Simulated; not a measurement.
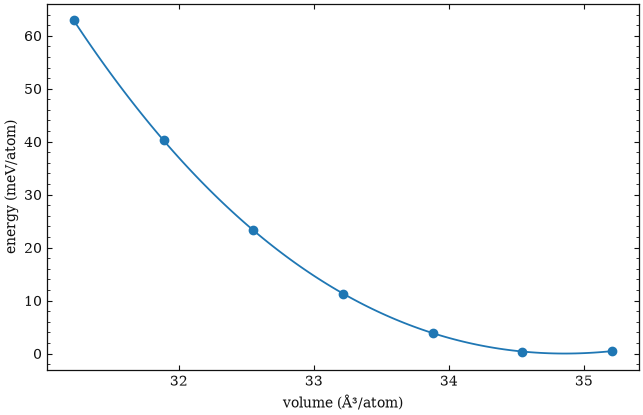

The plot gives the computed energy against volume for HgTe, space group F-43m (No. 216).

Structure:
```xyz
2
Lattice="0.0000 3.2145 3.2145 3.2145 0.0000 3.2145 3.2145 3.2145 0.0000" Properties=species:S:1:pos:R:3 pbc="T T T"
Hg    0.0000    0.0000    0.0000
Te    4.8217    4.8217    4.8217
```

Computed with an electronic-structure code: plane-wave DFT, no spin polarisation; energies at scaled volumes of the given cell, shape and fractions fixed, counted from the fit's minimum, third-order Birch-Murnaghan fit. Level: r2SCAN with D3(BJ).

k mesh 7×7×7; occupations Fermi–Dirac; smearing width 0.05 eV; potentials built-in PAW; wave cutoff 500 eV; density cutoff 2000 eV.

From this curve and the settings, what does the calculation give for the pressure at the same points?

The pressure falls from 6.19 GPa at volume 31.22 Å³/atom to −0.41 GPa at 35.21 Å³/atom, and changes sign near 34.87 Å³/atom.

| volume (Å³/atom) | pressure (GPa) |
| --- | --- |
| 31.22 | 6.19 |
| 31.89 | 4.75 |
| 32.55 | 3.46 |
| 33.22 | 2.32 |
| 33.88 | 1.30 |
| 34.54 | 0.39 |
| 35.21 | −0.41 |

Keep in mind: spin-orbit coupling left out, heavy elements.

Timing: the r2SCAN+D3(BJ) equation of state behind this (2 atoms in its input) took 33 s (wall time) on 2 threads of Arm Neoverse V1. The host was shared, so the time is rough. The program was a development build.
